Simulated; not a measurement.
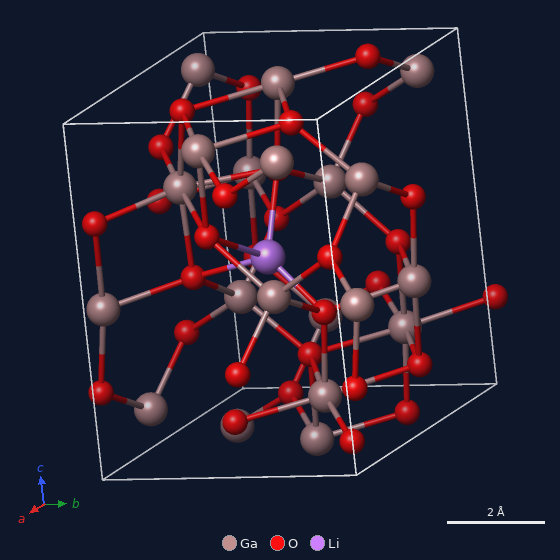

Ball-and-stick drawing of the structure, looking slightly off an axis. Lines trace the edges of the supercell. The host is Ga2O3, in a cell of 40 sites, and the cell carries a charge of +1.

Where does the cell differ from the host, and how?

An interstitial lithium atom. It is bonded to four O at about 1.8 to 2.2 Å.

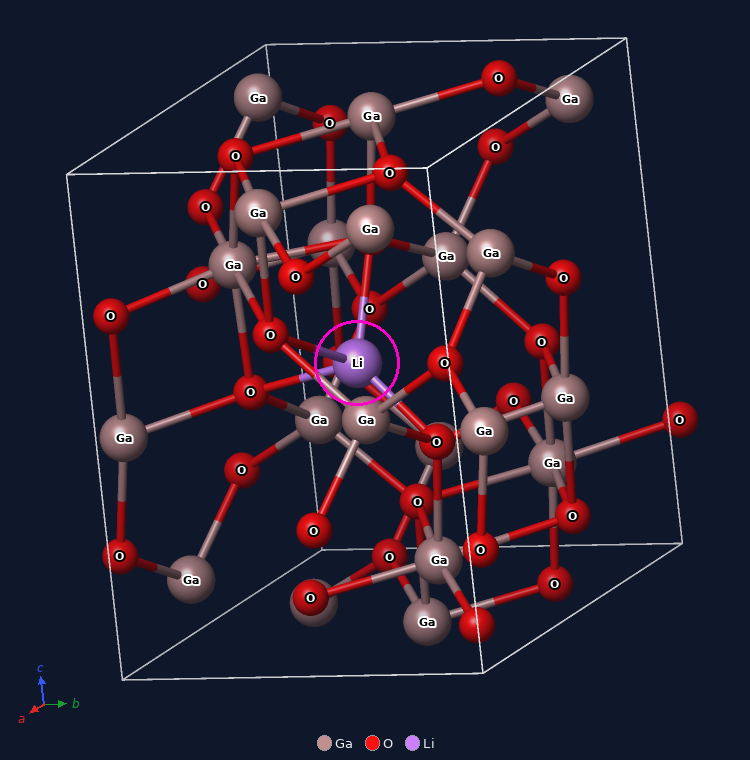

The same cell with a ring at the defect's site.

The atoms were relaxed in the host's cell with DFT PBE, scalar-relativistic, plane waves, PAW.

Timing: the PBE relaxation behind this (41 atoms in its input) took 48 s of wall time on 8 threads of Arm Neoverse V1, with a peak memory of 2.1 GiB. The machine was shared, and the program was a development build.
